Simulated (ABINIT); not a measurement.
**Geometry relaxation of LaTe (part 1 of 3)**

- system: LaTe (Fm-3m, 2 atoms in the cell)
- method: Kohn-Sham DFT of a periodic cell, LDA, JTH PAW LDA v2.0, no spin polarisation (ABINIT 10.8.3)

The structure derives from an entry of the Crystallography Open Database.

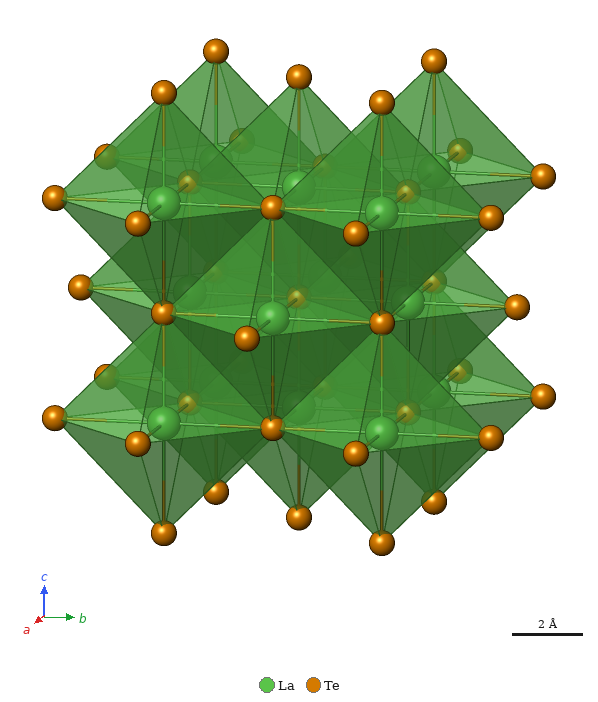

The input geometry (polyhedral view of the cell 4 times as large as that of the calculation, set on its symmetry axes, seen slightly off an axis; polyhedra are completed across the faces of the cell). An atom can appear more than once, as a periodic image.

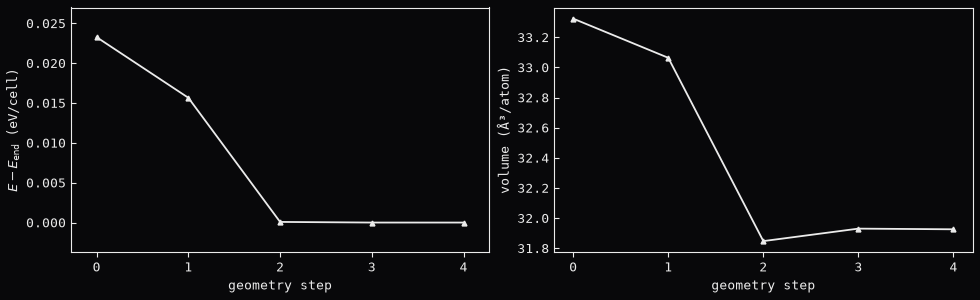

Progress of the relaxation, step by step (steps are counted from 0).

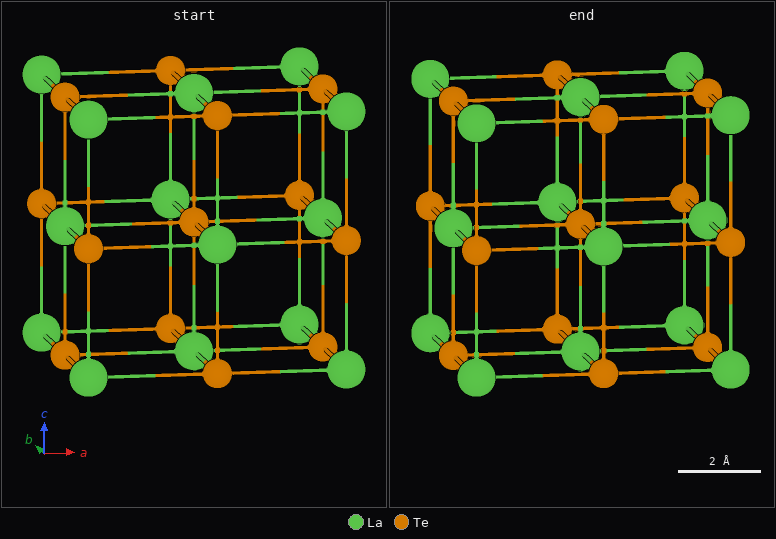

Before (left) and after (right) the relaxation, at one scale (ball-and-stick view of the cell 4 times as large as that of the calculation, set on its symmetry axes, seen slightly off an axis). Over 4 geometry steps the energy falls by 23.3 meV per cell of the calculation. All forces vanish by symmetry, so only the cell relaxes. No atom moves by more than 0.005 Å relative to the cell. The drawn cell changes as follows: a = b = c 6.436 → 6.345 Å (−1.4 %); the volume changes by −4.2 %. Among the contacts that change: La1–Te2 3.218 → 3.172 Å. The space group stays Fm-3m (No. 225). (Atoms are counted from 1 in the order of the input.)

The input that produced these results follows, with the program's output.

**The input**
```
# Pseudopotentials
pp_dirpath "./"
pseudos "La.LDA_PW-JTH.xml, Te.LDA_PW-JTH.xml"

# Structure
acell 4.5509392437 4.5509392437 4.5509392437 Angstrom
rprim
     0.0000000000     0.7071067812     0.7071067812
     0.7071067812     0.0000000000     0.7071067812
     0.7071067812     0.7071067812     0.0000000000
ntypat 2
znucl 57 52
natom 2
typat 1 2
chkprim 0
chksymtnons 0
tolsym 1.0e-6
xred
            0.0            0.0            0.0
            1/2            1/2            1/2

# Plane-wave basis
ecut 20.0
pawecutdg 40.0
ecutsm 0.5

# k points
kptopt 1
ngkpt 5 5 5
nshiftk 1
shiftk 0.0 0.0 0.0

# Exchange and correlation
ixc 7

# Bands and occupations
nband 16
occopt 3
tsmear 0.05 eV

# SCF cycle
nstep 80
tolvrs 1.0e-10

# Output
iomode 3
prteig 0
prtebands 0
prtwf 0
prtden 0

# Relaxation
ionmov 2
optcell 2
ntime 50
tolmxf 2.0e-5
dilatmx 1.08
```

Launched with:
```bash
abinit run.abi > log 2>&1
```

**Log**
```
.Version 10.8.3 of ABINIT
 Symmetries : space group Fm -3 m (#225); Bravais cF (face-center cubic)
================================================================================
 Values of the parameters that define the memory need of the present run
     intxc =       0    ionmov =       2      iscf =      17    lmnmax =      32
     lnmax =       8     mgfft =      40  mpssoang =       4    mqgrid =    3001
     natom =       2  nloc_mem =       2    nspden =       1   nspinor =       1
    nsppol =       1      nsym =      48    n1xccc =       1    ntypat =       2
    occopt =       3   xclevel =       1
       mpw =        2437          nfft =       64000          nkpt =          10
 PAW method is used; the additional fine FFT grid is defined by:
   mgfftf=        54    nfftf =    157464
================================================================================
================================================================================

--------------------------------------------------------------------------------
------------- Echo of variables that govern the present computation ------------
--------------------------------------------------------------------------------
 -outvars: echo values of preprocessed input variables --------
            acell      8.6000287862E+00  8.6000287862E+00  8.6000287862E+00 Bohr
              amu      1.38905500E+02  1.27600000E+02
          chkprim           0
      chksymtnons           0
          dilatmx      1.08000000E+00
             ecut      2.00000000E+01 Hartree
           ecutsm      5.00000000E-01 Hartree
           ionmov           2
              ixc           7
         kptrlatt        5    0    0      0    5    0      0    0    5
          kptrlen      4.30001439E+01
            natom           2
            nband          16
            ngfft          40      40      40
          ngfftdg          54      54      54
             nkpt          10
            nstep          80
             nsym          48
            ntime          50
           ntypat           2
           occopt           3
          optcell           2
        pawecutdg      4.00000000E+01 Hartree
           prtden           0
        prtebands           0
           prteig           0
            prtwf           0
            rprim      0.0000000000E+00  7.0710678120E-01  7.0710678120E-01
                       7.0710678120E-01  0.0000000000E+00  7.0710678120E-01
                       7.0710678120E-01  7.0710678120E-01  0.0000000000E+00
          spgroup         225
           tolmxf      2.00000000E-05
           tolsym      1.00000000E-06
           tolvrs      1.00000000E-10
           tsmear      1.83746611E-03 Hartree
            typat      1  2
           useylm           1
           xangst      0.0000000000E+00  0.0000000000E+00  0.0000000000E+00
                       3.2180000000E+00  3.2180000000E+00  3.2180000000E+00
            xcart      0.0000000000E+00  0.0000000000E+00  0.0000000000E+00
                       6.0811386733E+00  6.0811386733E+00  6.0811386733E+00
             xred      0.0000000000E+00  0.0000000000E+00  0.0000000000E+00
                       5.0000000000E-01  5.0000000000E-01  5.0000000000E-01
            znucl       57.00000   52.00000

================================================================================

 chkinp: Checking input parameters for consistency.

================================================================================
== DATASET  1 ==================================================================

--- !DatasetInfo
iteration_state: {dtset: 1, }
dimensions: {natom: 2, nkpt: 10, mband: 16, nsppol: 1, nspinor: 1, nspden: 1, mpw: 2437, }
cutoff_energies: {ecut:  20.0, pawecutdg:  40.0, }
electrons: {nelect:   1.70000000E+01, charge:   0.00000000E+00, occopt:   3.00000000E+00, tsmear:   1.83746611E-03, }
meta: {optdriver: 0, ionmov: 2, optcell: 2, iscf: 17, paral_kgb: 0, }
...

 Exchange-correlation functional for the present dataset will be:
  LDA: Perdew-Wang 92 LSD fit to Ceperley-Alder data - ixc=7
  J.P.Perdew and Y.Wang, PRB 45, 13244 (1992)

 Real(R)+Recip(G) space primitive vectors, cartesian coordinates (Bohr,Bohr^-1):
 R(1)=  0.0000000  6.0811387  6.0811387  G(1)= -0.0822214  0.0822214  0.0822214
 R(2)=  6.0811387  0.0000000  6.0811387  G(2)=  0.0822214 -0.0822214  0.0822214
 R(3)=  6.0811387  6.0811387  0.0000000  G(3)=  0.0822214  0.0822214 -0.0822214
 Unit cell volume ucvol=  4.4976403E+02 bohr^3
 Angles (23,13,12)=  6.00000000E+01  6.00000000E+01  6.00000000E+01 degrees

 Coarse grid specifications (used for wave-functions):

 getcut: wavevector=  0.0000  0.0000  0.0000  ngfft=  40  40  40
         ecut(hartree)=     23.328   => boxcut(ratio)=   2.13922

 Fine grid specifications (used for densities):

 getcut: wavevector=  0.0000  0.0000  0.0000  ngfft=  54  54  54
         ecut(hartree)=     46.656   => boxcut(ratio)=   2.04279

--- Pseudopotential description ------------------------------------------------
- pspini: atom type   1  psp file is ./La.LDA_PW-JTH.xml
 Pseudopotential format is: paw10
 basis_size (lnmax)=  8 (lmn_size= 32), orbitals=   0   0   1   1   2   2   3   3
 Spheres core radius: rc_sph= 2.51647158
 Shapefunction is SIN type: shapef(r)=[sin(pi*r/rshp)/(pi*r/rshp)]**2
 Radius for shape functions =  1.95079210
 Compensation charge density is not taken into account in XC energy/potential

- pspini: atom type   2  psp file is ./Te.LDA_PW-JTH.xml
 Pseudopotential format is: paw10
 basis_size (lnmax)=  4 (lmn_size=  8), orbitals=   0   0   1   1
 Spheres core radius: rc_sph= 2.31107438
 Shapefunction is SIN type: shapef(r)=[sin(pi*r/rshp)/(pi*r/rshp)]**2
 Radius for shape functions =  2.10488624
 Compensation charge density is not taken into account in XC energy/potential

   2.93935958E+03                                ecore*ucvol(ha*bohr**3)
--------------------------------------------------------------------------------

================================================================================

=== [ionmov= 2] Broyden-Fletcher-Goldfarb-Shanno method (forces)
================================================================================

--- Iteration: ( 1/50) Internal Cycle: (1/1)
--------------------------------------------------------------------------------

---SELF-CONSISTENT-FIELD CONVERGENCE--------------------------------------------

--- !BeginCycle
iteration_state: {dtset: 1, itime: 1, icycle: 1, }
solver: {iscf: 17, nstep: 80, nline: 4, wfoptalg: 10, }
tolerances: {tolvrs: 1.00E-10, }
...

     iter   Etot(hartree)      deltaE(h)  residm     nres2
 ETOT  1  -40.637240683604    -4.064E+01 1.419E-01 7.262E-01
 ETOT  2  -40.733457275254    -9.622E-02 4.295E-03 1.456E-01
 ETOT  3  -40.732931305646     5.260E-04 3.599E-03 3.642E-02
 ETOT  4  -40.732948260600    -1.695E-05 1.667E-03 6.590E-03
 ETOT  5  -40.732944176413     4.084E-06 1.332E-03 1.285E-04
 ETOT  6  -40.732944868171    -6.918E-07 6.707E-04 2.435E-05
 ETOT  7  -40.732944875471    -7.300E-09 5.192E-04 7.287E-07
 ETOT  8  -40.732944881315    -5.844E-09 2.360E-04 1.711E-07
 ETOT  9  -40.732944881681    -3.659E-10 1.749E-04 1.023E-08
 ETOT 10  -40.732944881681    -6.182E-13 9.272E-05 4.802E-10
 ETOT 11  -40.732944881685    -3.453E-12 5.446E-05 6.998E-11

 At SCF step   11       nres2   =  7.00E-11 < tolvrs=  1.00E-10 =>converged.

 Cartesian components of stress tensor (hartree/bohr^3)
  sigma(1 1)=  8.69026725E-05  sigma(3 2)=  0.00000000E+00
  sigma(2 2)=  8.69026725E-05  sigma(3 1)=  0.00000000E+00
  sigma(3 3)=  8.69026725E-05  sigma(2 1)=  0.00000000E+00

--- !ResultsGS
iteration_state: {dtset: 1, itime: 1, icycle: 1, }
comment   : Summary of ground state results
lattice_vectors:
- [  0.0000000,   6.0811387,   6.0811387, ]
- [  6.0811387,   0.0000000,   6.0811387, ]
- [  6.0811387,   6.0811387,   0.0000000, ]
lattice_lengths: [   8.60003,    8.60003,    8.60003, ]
lattice_angles: [ 60.000,  60.000,  60.000, ] # degrees, (23, 13, 12)
lattice_volume:   4.4976403E+02
convergence: {deltae: -3.453E-12, res2:  6.998E-11, residm:  5.446E-05, diffor: null, }
etotal    :  -4.07329449E+01
entropy   :   0.00000000E+00
fermie    :  -1.86114076E-02
cartesian_stress_tensor: # hartree/bohr^3
- [  8.69026725E-05,   0.00000000E+00,   0.00000000E+00, ]
- [  0.00000000E+00,   8.69026725E-05,   0.00000000E+00, ]
- [  0.00000000E+00,   0.00000000E+00,   8.69026725E-05, ]
pressure_GPa:  -2.5568E+00
xred      :
- [  0.0000E+00,   0.0000E+00,   0.0000E+00, La]
- [  5.0000E-01,   5.0000E-01,   5.0000E-01, Te]
cartesian_forces: # hartree/bohr
- [ -0.00000000E+00,  -0.00000000E+00,  -0.00000000E+00, ]
- [ -0.00000000E+00,  -0.00000000E+00,  -0.00000000E+00, ]
force_length_stats: {min:   0.00000000E+00, max:   0.00000000E+00, mean:   0.00000000E+00, }
...

 Integrated electronic density in atomic spheres:
 ------------------------------------------------
 Atom  Sphere_radius  Integrated_density
    1        2.51647          7.91087240
    2        2.31107          3.23306914

---OUTPUT-----------------------------------------------------------------------

 Cartesian coordinates (xcart) [bohr]
  0.00000000000000E+00  0.00000000000000E+00  0.00000000000000E+00
  6.08113867326473E+00  6.08113867326473E+00  6.08113867326473E+00
 Reduced coordinates (xred)
  0.00000000000000E+00  0.00000000000000E+00  0.00000000000000E+00
  5.00000000000000E-01  5.00000000000000E-01  5.00000000000000E-01
 Cartesian forces (fcart) [Ha/bohr]; max,rms= 0.00000E+00 0.00000E+00 (free atoms)
 -0.00000000000000E+00 -0.00000000000000E+00 -0.00000000000000E+00
 -0.00000000000000E+00 -0.00000000000000E+00 -0.00000000000000E+00
 Gradient of E wrt nuclear positions in reduced coordinates (gred)
  0.00000000000000E+00  0.00000000000000E+00  0.00000000000000E+00
  0.00000000000000E+00  0.00000000000000E+00  0.00000000000000E+00
 Scale of Primitive Cell (acell) [bohr]
  8.60002878623889E+00  8.60002878623889E+00  8.60002878623889E+00
 Real space primitive translations (rprimd) [bohr]
  0.00000000000000E+00  6.08113867326473E+00  6.08113867326473E+00
  6.08113867326473E+00  0.00000000000000E+00  6.08113867326473E+00
  6.08113867326473E+00  6.08113867326473E+00  0.00000000000000E+00
 Unitary Cell Volume (ucvol) [Bohr^3]=  4.49764027210314E+02
 Angles (23,13,12)= [degrees]
  6.00000000000000E+01  6.00000000000000E+01  6.00000000000000E+01
 Lengths [Bohr]
  8.60002878640251E+00  8.60002878640251E+00  8.60002878640251E+00
 Stress tensor in cartesian coordinates (strten) [Ha/bohr^3]
  8.69026725154893E-05  0.00000000000000E+00  0.00000000000000E+00
  0.00000000000000E+00  8.69026725154893E-05  0.00000000000000E+00
  0.00000000000000E+00  0.00000000000000E+00  8.69026725154858E-05
 Total energy (etotal) [Ha]= -4.07329448816849E+01

--- Iteration: ( 2/50) Internal Cycle: (1/1)
--------------------------------------------------------------------------------

---SELF-CONSISTENT-FIELD CONVERGENCE--------------------------------------------

--- !BeginCycle
iteration_state: {dtset: 1, itime: 2, icycle: 1, }
solver: {iscf: 17, nstep: 80, nline: 4, wfoptalg: 10, }
tolerances: {tolvrs: 1.00E-10, }
...

     iter   Etot(hartree)      deltaE(h)  residm     nres2
 ETOT  1  -40.733342256645    -4.073E+01 1.724E-04 4.105E-02
 ETOT  2  -40.733241580872     1.007E-04 6.671E-05 6.780E-03
 ETOT  3  -40.733226579316     1.500E-05 3.452E-05 5.111E-04
 ETOT  4  -40.733224638896     1.940E-06 9.516E-06 7.050E-05
 ETOT  5  -40.733224401306     2.376E-07 2.424E-06 3.647E-06
 ETOT  6  -40.733224394697     6.610E-09 4.143E-06 7.651E-07
 ETOT  7  -40.733224392508     2.188E-09 1.210E-06 7.379E-08
 ETOT  8  -40.733224392587    -7.831E-11 1.923E-06 3.608E-09
 ETOT  9  -40.733224392579     7.766E-12 5.955E-07 4.319E-10
 ETOT 10  -40.733224392578     9.592E-13 8.860E-07 4.939E-12

 At SCF step   10       nres2   =  4.94E-12 < tolvrs=  1.00E-10 =>converged.

 Cartesian components of stress tensor (hartree/bohr^3)
  sigma(1 1)=  7.23540308E-05  sigma(3 2)=  0.00000000E+00
  sigma(2 2)=  7.23540308E-05  sigma(3 1)=  0.00000000E+00
  sigma(3 3)=  7.23540308E-05  sigma(2 1)=  0.00000000E+00

--- !ResultsGS
iteration_state: {dtset: 1, itime: 2, icycle: 1, }
comment   : Summary of ground state results
lattice_vectors:
- [  0.0000000,   6.0652847,   6.0652847, ]
- [  6.0652847,   0.0000000,   6.0652847, ]
- [  6.0652847,   6.0652847,   0.0000000, ]
lattice_lengths: [   8.57761,    8.57761,    8.57761, ]
lattice_angles: [ 60.000,  60.000,  60.000, ] # degrees, (23, 13, 12)
lattice_volume:   4.4625548E+02
convergence: {deltae:  9.592E-13, res2:  4.939E-12, residm:  8.860E-07, diffor: null, }
etotal    :  -4.07332244E+01
entropy   :   0.00000000E+00
fermie    :  -1.82484619E-02
cartesian_stress_tensor: # hartree/bohr^3
- [  7.23540308E-05,   0.00000000E+00,   0.00000000E+00, ]
- [  0.00000000E+00,   7.23540308E-05,   0.00000000E+00, ]
- [  0.00000000E+00,   0.00000000E+00,   7.23540308E-05, ]
pressure_GPa:  -2.1287E+00
xred      :
- [  0.0000E+00,   0.0000E+00,   0.0000E+00, La]
- [  5.0000E-01,   5.0000E-01,   5.0000E-01, Te]
cartesian_forces: # hartree/bohr
- [ -0.00000000E+00,  -0.00000000E+00,  -0.00000000E+00, ]
- [ -0.00000000E+00,  -0.00000000E+00,  -0.00000000E+00, ]
force_length_stats: {min:   0.00000000E+00, max:   0.00000000E+00, mean:   0.00000000E+00, }
...

 Integrated electronic density in atomic spheres:
 ------------------------------------------------
 Atom  Sphere_radius  Integrated_density
    1        2.51647          7.91198907
    2        2.31107          3.23373454

---OUTPUT-----------------------------------------------------------------------
```

Cost: the LDA cell relaxation behind this (2 atoms in its input) took 51 s of wall time on one thread of Arm Neoverse V2. The host was shared, so the time is rough.
